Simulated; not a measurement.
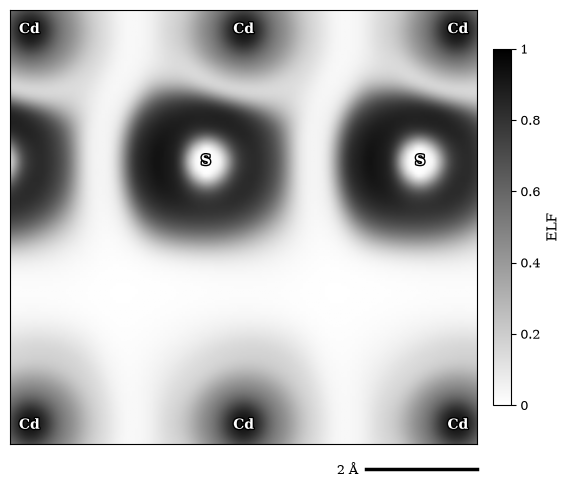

CdS. Electron localisation function on the (110) plane of the conventional cell.

Space group P3m1; a cell that goes back to a database of computed crystals (as listed there, or changed since), not necessarily the ambient phase.

Computed with Kohn-Sham DFT of a periodic cell, PBE with D4, built-in PAW.

> Interpret the plot.

The section cuts through Cd and S sites. Cd–S (2.47 Å): the ELF peaks at about 0.85 in the valence shell of S, 0.8 Å from its nucleus, and is about 0.35 at the midpoint. The ELF also peaks beside S, away from the bonds: lone-pair regions. The features right at Cd lie inside the PAW spheres, where the map follows smoothed inner orbitals and isn't to be read closely.

> Does the calculation give a band gap?

It is gapped, with a Kohn–Sham gap of 0.93 eV on the k-point mesh (the band edges may lie off the mesh, which would make the gap smaller).

Time and hardware: the PBE+D4 cell relaxation behind this (2 atoms in its input) needed 43 s of wall time on 2 threads of Arm Neoverse V2, with a peak memory of 0.39 GiB. The host was shared, so the time is rough. The program was a development build.
